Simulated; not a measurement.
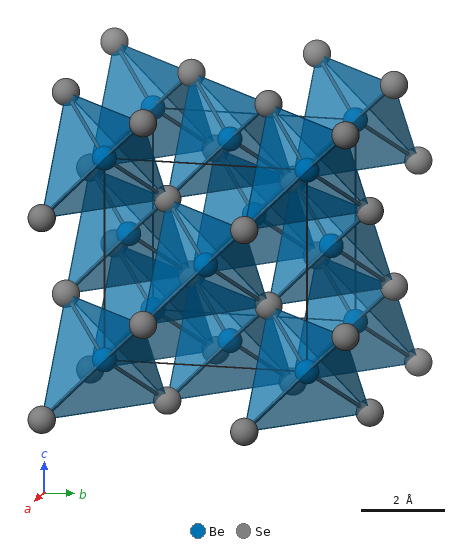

This is a symmetric starting cell of BeSe. Style: polyhedral. Shown: the conventional cell (4 times the calculation's cell), slightly off an axis. Lengths and directions refer to the drawn axes.

The calculation used DFT PBE, scalar-relativistic, plane waves, PAW. Settings: plane-wave cutoff 420 eV; k-point mesh 8 × 8 × 8; occupations gaussian; smearing width 0.02 eV; no spin polarisation.

Now this is done to it. The cell is strained by −2.4 % along b and −0.9 % across it (volume −4.2 %), the atoms keeping their fractional coordinates. No relaxation follows. The starting cell wasn't computed here and needn't be at equilibrium, so the pressure needn't be due to the change alone.

### What does the calculation give for the changed structure?

Among the bonded contacts that change: Be–Se 2.195 → 2.164 Å. The space group (tolerance 0.01 Å) goes from F-43m (No. 216) to I-4m2 (No. 119). The pressure is 9.8 GPa (not all of it need come from the change, since the unchanged cell can be under pressure at this level too). The principal stresses (compression positive) are 10.6 GPa along b and 9.4 GPa across it. All forces vanish by symmetry.

Drawn alike, the variant:

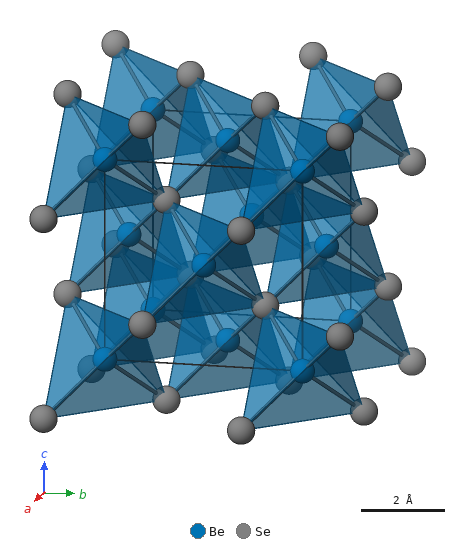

Time and hardware: the PBE single point behind this (2 atoms in its input) needed 9.4 s of wall time on one thread (processor not recorded). Launch command: `dft run input.yaml --threads 1 --pin off --max-ram 1331MiB --backend cpu --events-out ev --progress --plain --runs-dir out`. The program was a development build.
